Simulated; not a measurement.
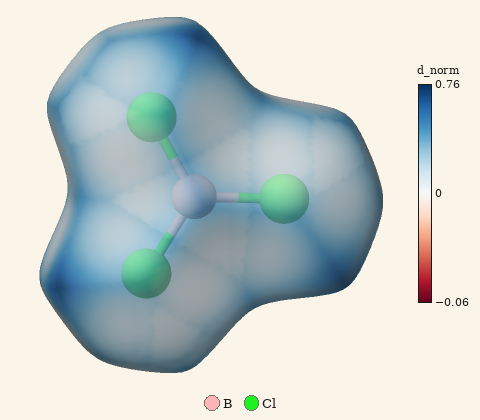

Hirshfeld surface computed for the BCl3 molecule in BCl₃ in space group P6_3/m, coloured by d_norm.

The surface is where the fragment's share of the procrystal density (the sum of the densities of spherically averaged neutral Hartree-Fock atoms) equals one half. d_i and d_e are the distances from the surface to the nearest nucleus inside and outside; d_norm adds both, each measured against its van der Waals radius (Alvarez: B 1.91 Å, Cl 1.82 Å), so red marks contacts shorter than the sum of radii, white equal and blue longer.

Origin of the cell: a calculation's input that goes back to an entry of the Crystallography Open Database (an earlier step may have relaxed or displaced it).

```
B Cl
1.0
     6.08000    0.00000    0.00000
    -3.04000    5.26543    0.00000
     0.00000    0.00000    6.55000
B Cl
2 6
Direct
  0.66667 0.33333 0.75000
  0.33333 0.66667 0.25000
  0.95450 0.33080 0.75000
  0.33080 0.37630 0.25000
  0.37630 0.04550 0.75000
  0.04550 0.66920 0.25000
  0.66920 0.62370 0.75000
  0.62370 0.95450 0.25000
```

> Which contact with the surroundings is the closest relative to the atoms' sizes?

Cl···Cl at 3.75 Å, 103 % of the sum of the van der Waals radii.

> How is the surface shared among contacts (both directions of a pair summed)?

Cl···Cl 86 %, B···Cl 14 %.

> Give the size and shape of the surface.

It encloses about 100 Å³, has an area of about 117 Å² and a globularity of 0.89 (1 for a sphere).

The PBE+D3(BJ) single point behind this (16 atoms in its input) took 3.1 s of wall time on 4 threads of Arm Neoverse N1, with a peak memory of 0.63 GiB. Command: `dft run input.yaml --threads 4 --pin off --max-ram 5120MiB --backend cpu --events-out ev --progress --plain --runs-dir out`. The host was shared with other jobs. The program was a development build.
